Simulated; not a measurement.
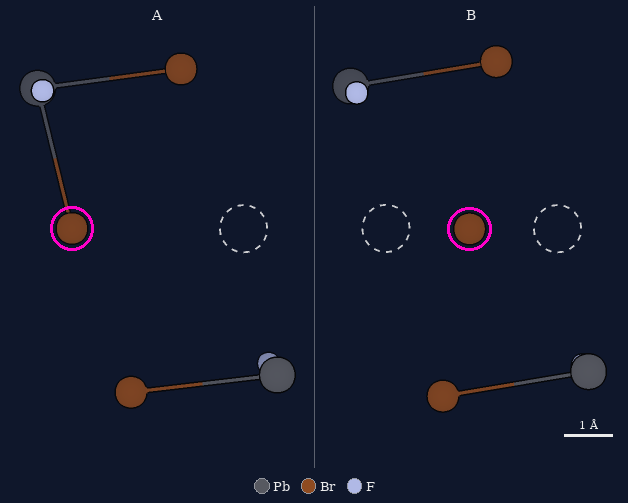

A vacancy jump of bromine in PbBrF (P4/nmm phase), in a cell of charge +1 (on a uniform background) with 23 atoms, whose images lie 8.4 Å apart. One frame is the relaxed vacancy; in the other the neighbouring Br atom (ringed) was set half-way along its jump of 3.71 Å and all atoms were relaxed in the symmetry of that start. Dashed circles mark empty sites. The picture is a ball-and-stick view of the slice 3.8 Å thick through the jump, out to 4.3 Å from its middle, seen across the jump.

Theory: DFT PBE+D3(BJ), scalar-relativistic, plane waves, PAW. Set-up: plane-wave cutoff 420 eV; k-point mesh 4 × 4 × 4; occupations gaussian; smearing width 0.05 eV; no spin polarisation; atoms relaxed in a fixed cell; force threshold 0.02 eV/Å.

**Which frame is the half-way one, and how far apart are the two in energy?**

Frame B is the half-way start after relaxation. It lies 0.65 eV above the relaxed vacancy. The atom stays half-way, on the straight line. The symmetry of the start was kept and can hold it there, so for a path with one hump at the middle this is the barrier or an upper bound to it. There it has 2 Pb as nearest neighbours, the closest at 2.89 Å. The gap on the mesh is 2.82 eV with the relaxed vacancy and 2.81 eV half-way.

Limits of the set-up: the periodic images lie only 8.4 Å apart, so the values are limited by the cell's size; the cell is charged, on a uniform background, and energies carry no finite-size correction.

Run times: of two of the runs behind this (PBE+D3(BJ) relaxation; inputs of 23 atoms), the shorter needed 2.3 min of wall time and the longer 2.5 min, on 4 threads of Intel Xeon Platinum 8375C (Ice Lake). Launch command: `dft run input.yaml --threads 4 --pin off --max-ram 9216MiB --backend cpu --events-out ev --progress --plain --runs-dir out`. The hosts were shared with other jobs. The program was a development build.
